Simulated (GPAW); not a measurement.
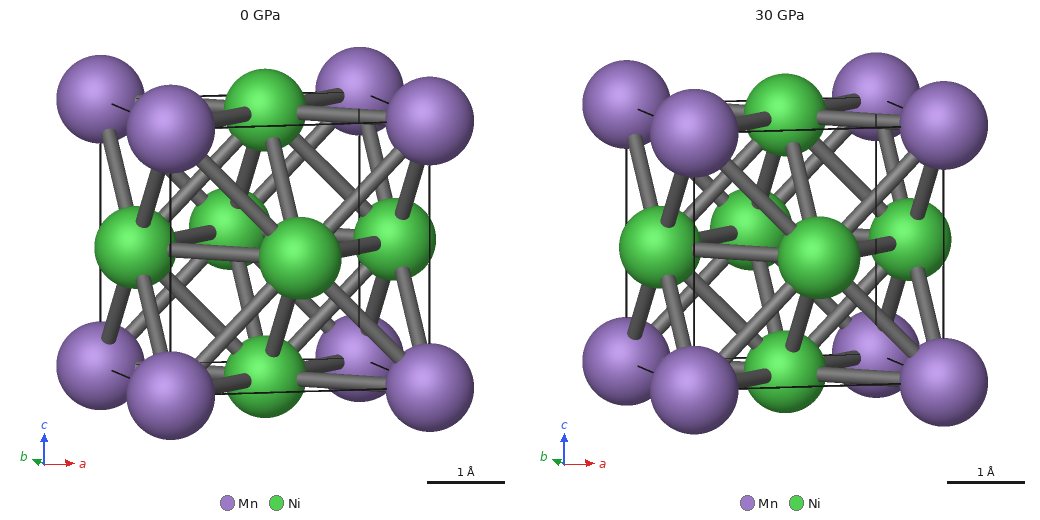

MnNi₃, Cu₃Au (L1₂) type, space group Pm-3m (No. 221), relaxed (cell and atoms) under a series of hydrostatic pressures; the conventional cell is drawn at the lowest and the highest, to one scale (sticks follow a distance rule). The start was a structure as deposited in the Crystallography Open Database.

Alike in all runs: GPAW 26.7.0; functional PBEsol; potentials PAW data sets generated in the run's folder for this functional; cutoff 600 eV; k mesh 6 × 6 × 6 on the run's cell of 4 atoms; occupations fermi-dirac, width 0.05 eV; collinear spin, ferromagnetic start; no spin-orbit coupling.

| pressure (GPa) | volume (Å³/atom) | a (Å) | moment (μB/atom) |
| --- | --- | --- | --- |
| -0.1 | 10.885 | 3.518 | 1.12 |
| 1.9 | 10.783 | 3.507 | 1.10 |
| 4.8 | ? | ? | ? |
| 10.0 | 10.414 | 3.467 | 1.05 |
| 20.0 | 10.046 | 3.425 | 0.99 |
| 30.0 | 9.739 | 3.390 | 0.95 |

Question: Fit a third-order Birch-Murnaghan equation to the rows given and use it to fill in the volume that is left out.

Answer: The fit gives V0 = 10.88 Å³/atom, B0 = 203 GPa and B0′ = 5.1, which puts the volume at 4.8 GPa at 10.64 Å³/atom. The run gave volume 10.641 Å³/atom; a 3.491 Å; moment 1.08 μB/atom.

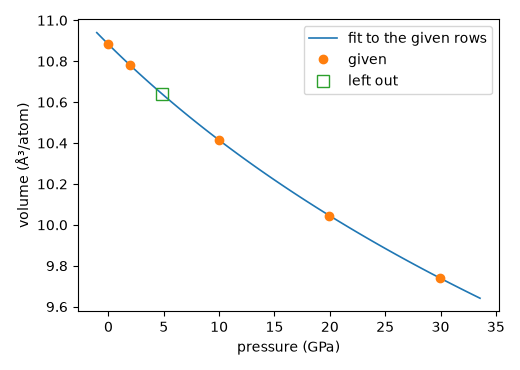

Volume against pressure, with the fit. The structure was kept in its own symmetry, so a change to another phase within this range wouldn't be seen.

Caveat: each step starts from the last one's moments, so a moment once lost doesn't come back; the stock nickel data set gives pressures a few GPa off other programs; later steps reuse the first step's grids.

Run times: 6 timed runs behind this (PBEsol cell relaxation; inputs of 4 atoms) took 4.4 to 5.4 min of wall time each (median 4.9 min), on one thread of Arm Neoverse V2. The hosts were shared with other jobs.
